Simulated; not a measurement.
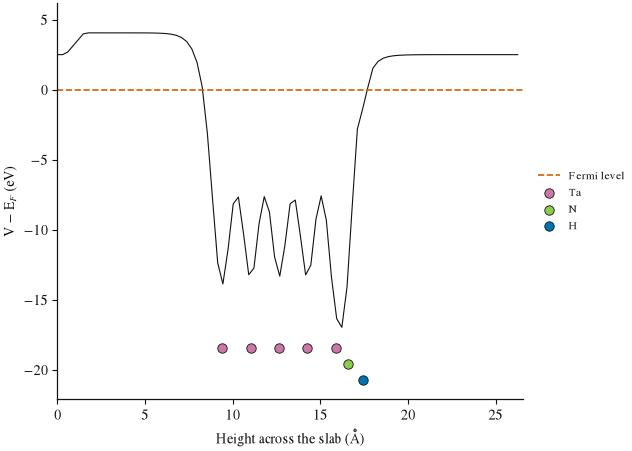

Plane-averaged electrostatic potential energy of an electron across the slab; circles at the bottom mark the heights of the atoms (positions after relaxation). System: a (100) slab cut from Ta (Im-3m), of composition Ta5HN (not the bulk's), ended by Ta planes, 7 atoms in the cell. Level of theory: DFT PBEsol, scalar-relativistic, plane waves, PAW, no spin polarisation, 9×9×1 k mesh, Gaussian smearing of 0.1 eV.

The work function is 2.50 eV at the right face and 4.05 eV at the left. The vacuum level is 1.55 eV higher at the left than at the right, so the slab carries a dipole along its normal; the ramp in the vacuum, at or near the edge of the plot, is the dipole correction that keeps each side flat. The outermost atoms are 8.1 Å apart, which leaves 18.5 Å of vacuum in a cell 26.6 Å high.

The electron count is odd and the run has no spin polarisation, so a magnetic state may lie lower. Spin-orbit coupling is left out, which matters for Ta.

Run time: the PBEsol relaxation behind this (7 atoms in its input) took 3.4 min of wall time on 2 threads of AMD EPYC 9R45 (Zen 5), with a peak memory of 0.85 GiB. The host was shared with other jobs. The program was a development build.
